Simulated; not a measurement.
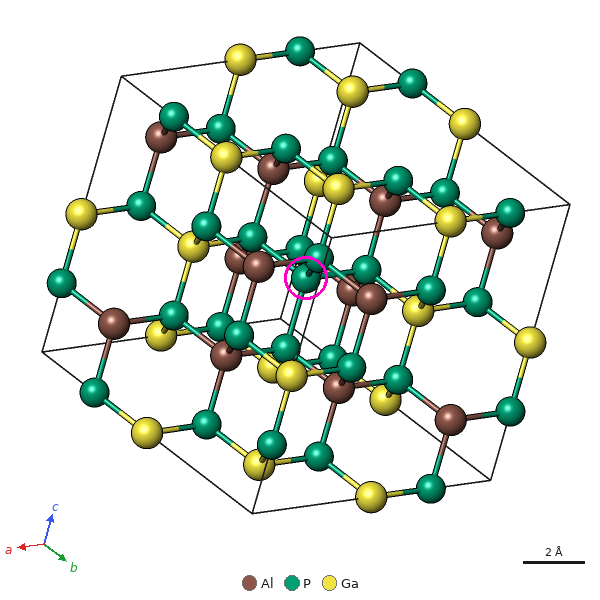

A ball-and-stick rendering, viewed from a general direction. The frame is the supercell; atoms at its boundary are shown with their periodic copies. The host is AlGaP2, in a cell of 32 sites, and the cell is neutral. A ring marks the defect's site.

What defect is present?

Phosphorus on a gallium site (an antisite). It is bonded to four P in a tetrahedral arrangement at about 2.4 Å.

The atoms were relaxed in the host's cell with DFT PBE, scalar-relativistic, plane waves, PAW.

The PBE relaxation behind this (32 atoms in its input) took 22 s (wall time) on 4 threads of AMD EPYC 9R45 (Zen 5), with a peak memory of 1.9 GiB. The machine was shared, and the program was a development build.
